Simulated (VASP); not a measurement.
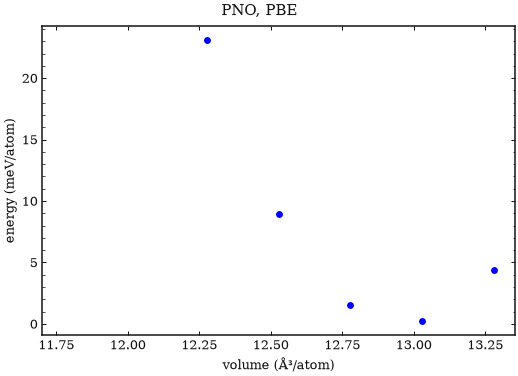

Plotted: energy against volume for PNO, space group Cc (No. 9).

Cell as given: a = 4.642 Å, b = 4.642 Å, c = 4.620 Å, α = 117.58°, β = 117.58°, γ = 90.14°; 6 atoms.

Method: plane-wave DFT, no spin polarisation; energies at scaled volumes of the given cell, shape and fractions fixed, counted from the fit's minimum, third-order Birch-Murnaghan fit (VASP 6.6.1). Level: PBE.

| setting | value |
| --- | --- |
| k mesh | 7×7×8 |
| occupations | Fermi–Dirac |
| smearing width | 0.05 eV |
| potentials | VASP PAW PBE potentials, recommended |
| wave cutoff | 520 eV |

The points at volume 11.78 Å³/atom and 12.03 Å³/atom are left out of the plot. What values does the calculation give there?

| volume (Å³/atom) | energy (meV/atom) |
| --- | --- |
| 11.78 | 74.70 |
| 12.03 | 44.73 |

Limits of the calculation: the atomic fractions, and in a volume scan the shape, are frozen while scaling, which makes layered, chain and framework solids too stiff.

Wall times with 6 atoms in the input: PBE single point, 3.9 min; PBE equation of state (7 runs), 3.2 to 28 min each. They ran on one MPI rank of AMD EPYC 7R13 (Zen 3). Launch command: `mpirun -np 1 vasp_std > vasp.out`. Each time covers all that its run computed. The hosts were shared, so the times are rough.
